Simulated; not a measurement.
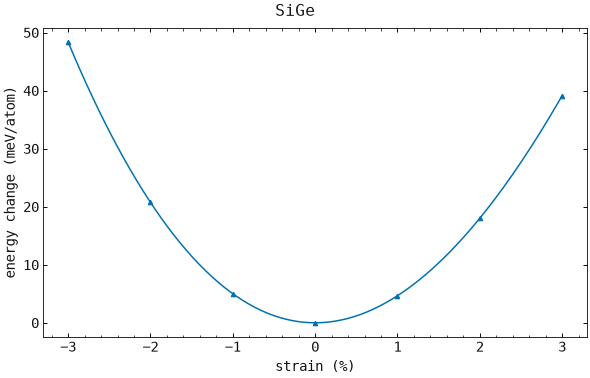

The plot gives the computed energy change against strain for SiGe, space group P6_3mc (No. 186).

The given structure:
```
CELL_PARAMETERS angstrom
3.90060 0.00000 0.00000
-1.95030 3.37802 0.00000
0.00000 0.00000 6.44339
ATOMIC_POSITIONS crystal
Si 0.66667 0.33333 0.87455
Si 0.33333 0.66667 0.37455
Ge 0.66667 0.33333 0.50045
Ge 0.33333 0.66667 0.00045
```

Computed with an electronic-structure code: energy, stress and cell of a relaxed crystal along a series of strains, atoms and what the cell freedom names relaxed within the symmetry; stress is positive in compression; plane waves with PAW datasets, Γ-centred k mesh; energies extrapolated to zero smearing. Level: PBEsol, no spin polarisation.

```json
{"setting": "wave cutoff", "value": "420 eV"}
{"setting": "k mesh", "value": "12×12×6"}
{"setting": "occupations", "value": "Gaussian"}
{"setting": "smearing width", "value": "0.02 eV"}
{"setting": "strain kind", "value": "isotropic"}
{"setting": "cell freedom", "value": "cell held, all vectors scaled"}
```

From this curve and the settings, what does the calculation give for the stress zz, band gap and stress xx at the same points?

The stress zz falls from 9.31 GPa at strain −3 % to −5.94 GPa at 3 %, and changes sign near 0 %. The band gap stays open and runs from 0.176 eV at strain −3 % to 0.170 eV at 3 %, with its largest value, 0.347 eV, at 0 %. The stress xx falls from 8.96 GPa at strain −3 % to −5.82 GPa at 3 %, and changes sign near 0 %.

| strain (%) | stress zz (GPa) | band gap (eV) | stress xx (GPa) |
| --- | --- | --- | --- |
| −3 | 9.31 | 0.176 | 8.96 |
| −2 | 5.77 | 0.237 | 5.56 |
| −1 | 2.68 | 0.294 | 2.58 |
| 0 | 0.01 | 0.347 | 0.00 |
| 1 | −2.29 | 0.324 | −2.25 |
| 2 | −4.26 | 0.246 | −4.17 |
| 3 | −5.94 | 0.170 | −5.82 |

Caveats: a crossing between the sampled k points may be missed.

Wall times with 4 atoms in the input: PBEsol single point, 4.5 s on one thread of AMD EPYC 9R45 (Zen 5); PBEsol relaxation (6 runs), 20 to 28 s each on one thread of Arm Neoverse V2. Launch command: `dft run input.yaml --threads 1 --pin off --max-ram 2560MiB --backend cpu --events-out ev --progress --plain --runs-dir out`. This isn't a like-for-like benchmark. The hosts were shared, and the program was a development build.
